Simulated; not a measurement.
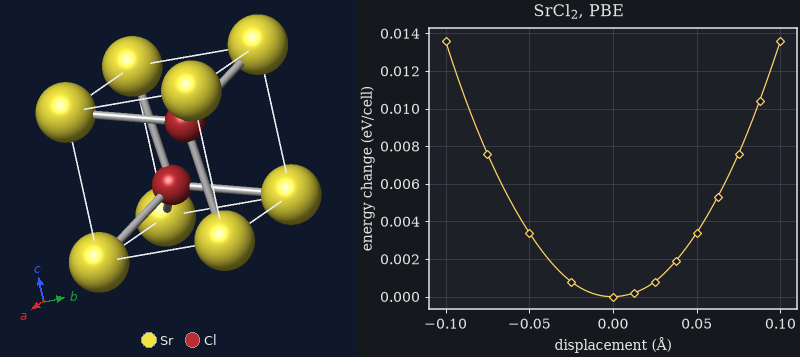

Plotted: energy change against displacement for SrCl₂, space group Fm-3m (No. 225). The cell is drawn beside the plot.

Structure:
```
CELL_PARAMETERS angstrom
0.00000 3.48550 3.48550
3.48550 0.00000 3.48550
3.48550 3.48550 0.00000
ATOMIC_POSITIONS crystal
Sr 0.00000 0.00000 0.00000
Cl 0.25000 0.25000 0.25000
Cl 0.75000 0.75000 0.75000
```

Calculation: all atoms of one element of a crystal moved along a line, all else fixed, by plane-wave density functional theory with PAW datasets, free energies less that of the undisturbed cell; scalar-relativistic. Level: PBE, no spin polarisation.

wave cutoff 420 eV; k mesh 6×6×6; occupations Gaussian; smearing width 0.05 eV; k shift (0, 0, 0) (mesh steps); start as given; moved element Cl; direction (0.7071, −0.7071, 0) (Cartesian unit vector).

The points at displacement −0.075, −0.025, 0.05 and 0.1 follow from computed ones by symmetry.

### At which displacement is the energy change least?

The lowest computed point is at displacement 0.0000 Å (0.0000 eV/cell).

### What does the calculation give for the harmonic force constant k (E = k x²/2 near the start)?

2.7 eV/Å².

Caveats: reference crystal is not relaxed.

Time and hardware: 8 of the runs behind this (PBE single point; inputs of 3 atoms) took 1.1 to 8.4 s of wall time each (median 5.9 s), on one thread of Arm Neoverse V2 or Intel Xeon 6975P-C (Granite Rapids). Launch command: `dft run input.yaml --threads 1 --pin off --max-ram 2560MiB --backend cpu --events-out ev --progress --plain --runs-dir out`. The hosts were shared, and the program was a development build.
